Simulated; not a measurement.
## AlNi₃: an electron-density study

Space group P6_3/mmc; the calculation finds a residual pressure of about 7 GPa at this fixed cell; spin-polarised. Net moment 1.1 μB in the 8-atom cell of the calculation; not all magnetic orders were tried. The cell comes from a database of computed structures, not from a measurement.

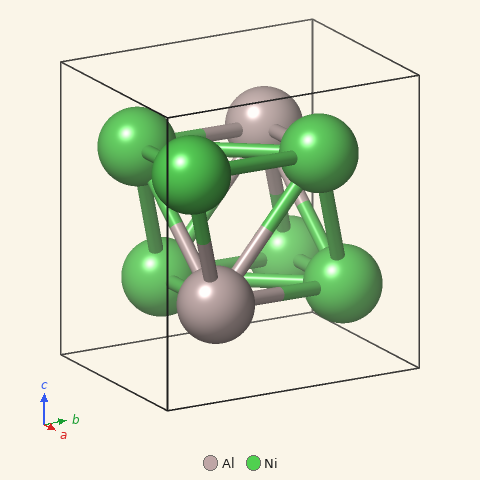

The conventional cell.

```
Al Ni
1.0
     5.00912    0.00000    0.00000
    -2.50456    4.33802    0.00000
     0.00000    0.00000    4.04026
Al Ni
2 6
Direct
  0.66667 0.33333 0.25000
  0.33333 0.66667 0.75000
  0.32852 0.16426 0.75000
  0.83574 0.16426 0.75000
  0.83574 0.67148 0.75000
  0.67148 0.83574 0.25000
  0.16426 0.83574 0.25000
  0.16426 0.32852 0.25000
```

Method: DFT PBE, scalar-relativistic, plane waves, PAW.

Core electrons are frozen (PAW), so the maps are meaningful between the atoms, not at the nuclei.

### 1. Bonding charge

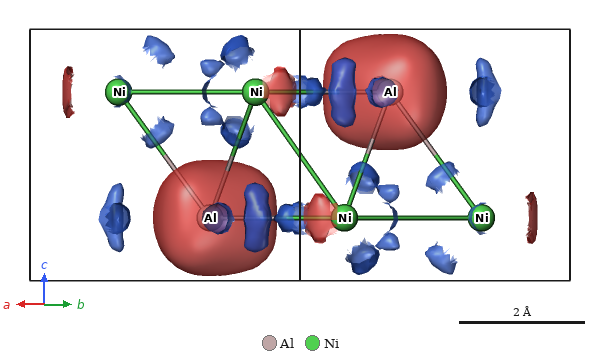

Deformation density (self-consistent density less superposed neutral spherical atoms): blue surfaces at +0.02 and red ones at −0.02 e/Å³, in the conventional cell seen along [110] (the regions close to the nuclei are left out). Cores are masked to 0.8 Å (Al) and 0.8 Å (Ni).

Q: Describe the bonding charge.

A: Ni–Ni (2.47 Å): Δρ is +0.015 e/Å³ at the midpoint.
Al–Ni (2.50 Å): Δρ is +0.006 e/Å³ at the midpoint.
Over the whole cell, outside the masked cores, the largest gain, 0.03 e/Å³, lies 1.0 Å from a nickel nucleus and 1.6 Å from an aluminium one, and the largest loss lies at the edge of the masked core of Al.
In all about 0.10 e an atom is rearranged against the free atoms.
Bader charges: Al +1.92 and Ni −0.64 e. Among metals such charges hang on how the charge between the atoms is shared out.

### 2. One group of states

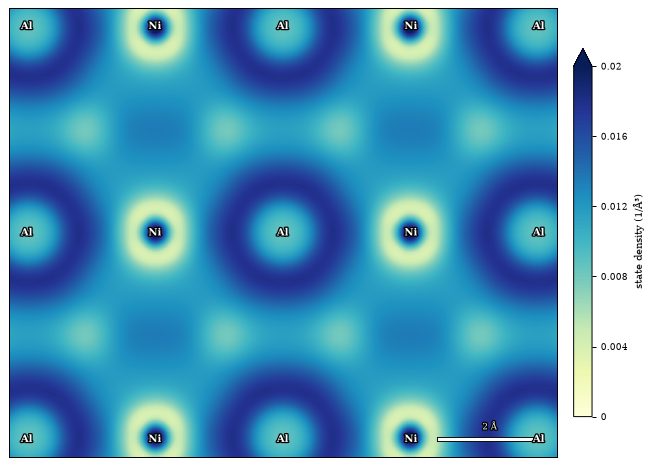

Density of the Kohn–Sham states from −10.3 to −6.8 eV about the Fermi level (the lower third of the occupied valence band), scaled to one electron a cell: a map on the (010) plane of the conventional cell.

Q: Describe these states.

A: Projected on a minimal set of atomic orbitals (Löwdin), they are Ni 4s (45 %), Al 3s (30 %) and Al 3p (20 %). At the bottom of an sp band the diffuse p orbitals of such a set take a share of s-like charge between the atoms, so the p share there is overstated. In space (atomic cells sized by Bader volumes) the density divides as Ni about 80 % and Al about 20 %. The two measures disagree here: the projection uses a minimal set of atomic orbitals, while the spatial cells share out diffuse density by volume.

### 3. Moving an atom

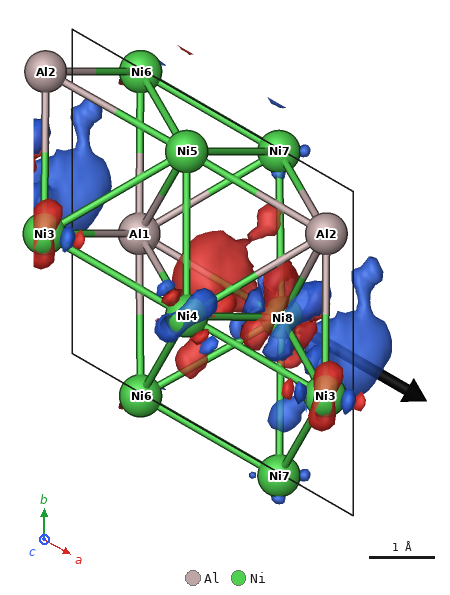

Ni8 was moved by 0.05 Å along [1 0 0] in the axes of the cell drawn (arrow, not to scale). Change of the density less the rigid motion of the neutral atom's own density: blue surfaces at +0.003 and red ones at −0.003 e/Å³, in the cell of the calculation (origin moved) seen along the c axis.

Q: Describe the electronic response.

A: About 0.04 e is rearranged in the cell. Outside the cores the largest gain, 0.011 e/Å³, lies 1.0 Å from a nickel nucleus and 1.4 Å from an aluminium one, and the largest loss lies at the edge of the masked core of Ni.

Q: What restoring force does the calculation give for this move?

A: The force on it changes by 0.50 eV/Å along the move, against it: a stiffness of about 10 eV/Å² for this sublattice shift.

### 4. Taking out a sublattice

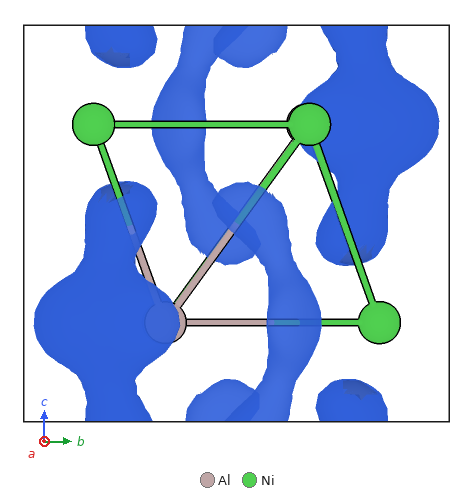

Density of the crystal less the densities of its Al sublattice and of the rest (Ni), each computed alone with the atoms in place (the rest with spin, the Al sublattice without): blue surfaces at +0.03, none at −0.03 e/Å³, in the conventional cell seen along the a axis (the regions close to the nuclei are left out). Cores are masked to 0.8 Å (Al) and 0.8 Å (Ni).

Q: Which way does charge flow, and where does it go?

A: Over the whole cell, outside the masked cores, the largest gain, 0.04 e/Å³, lies 1.0 Å from a nickel nucleus and 1.5 Å from an aluminium one, and the largest loss lies at the edge of the masked core of Ni.
- About 0.3 e is rearranged for each Al atom.
- By Bader's partition Al carries +1.92 e, so it gives electrons to the rest. Among metals such charges hang on how the charge between the atoms is shared out.

Q: How much energy binds the Al sublattice to the rest, with both frozen?

A: E(crystal) − E(Al sublattice) − E(rest) is −4.9 eV for each Al atom (negative: bound). The references are the frozen sublattices, not the elements, so this isn't a formation energy. A moment in a sublattice run without spin would make it less negative.

### 5. Change of volume

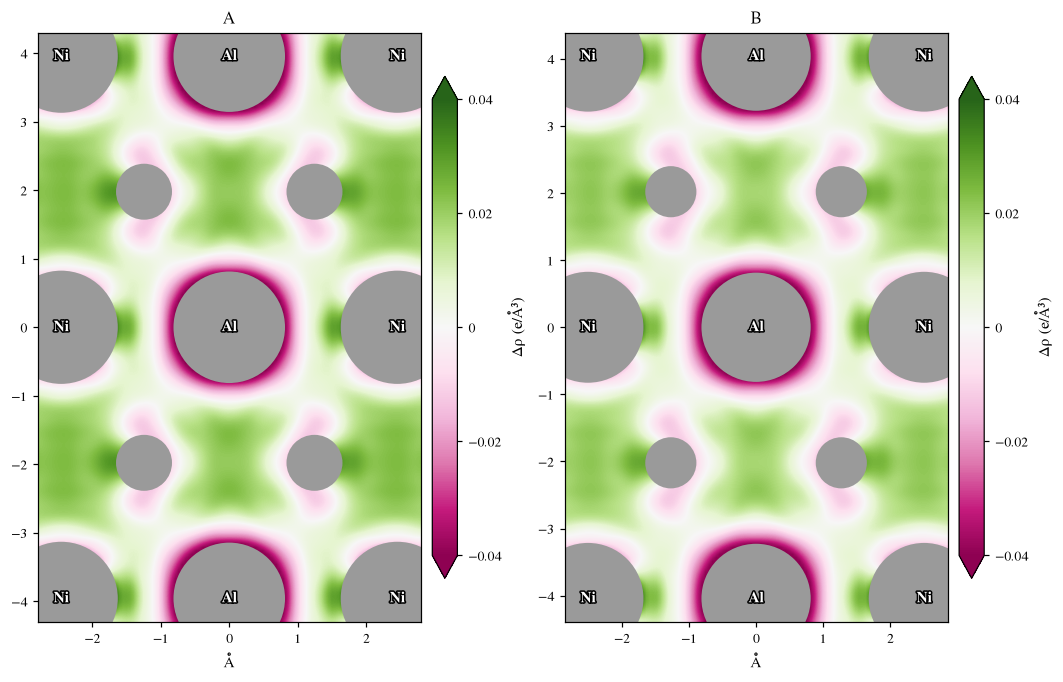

AlNi₃: deformation density on the (010) plane of the conventional cell at two volumes, with the same fractional coordinates and one colour scale. Grey discs cover the cores. Panel A has 94 % of the volume of panel B.

Q: How do bonds, bonding charge and pressure respond to this change of volume?

A: From B to A, Al–Ni goes from 2.50 to 2.45 Å, and Δρ at its midpoint from +0.006 to +0.007 e/Å³.
- The pressure is 7 GPa in B and 22 GPa in A.
- The rearranged charge is 0.10 e an atom in B and 0.10 e in A.
- The net moment is 1.07 μB a cell in B and 1.04 μB in A.

### 6. Putting it together

The two pressures give a mean stiffness −ΔP/Δln V of about 244 GPa over this range, with the atoms held at their fractional positions.

Run times: 110 s (base cell), 44 s (state densities), 7.8 min (moved atom), 88 s (the rest), 6.3 s (sublattice Al) and 83 s (scaled cell), on 2 threads of Arm Neoverse V1, with other jobs on the host.
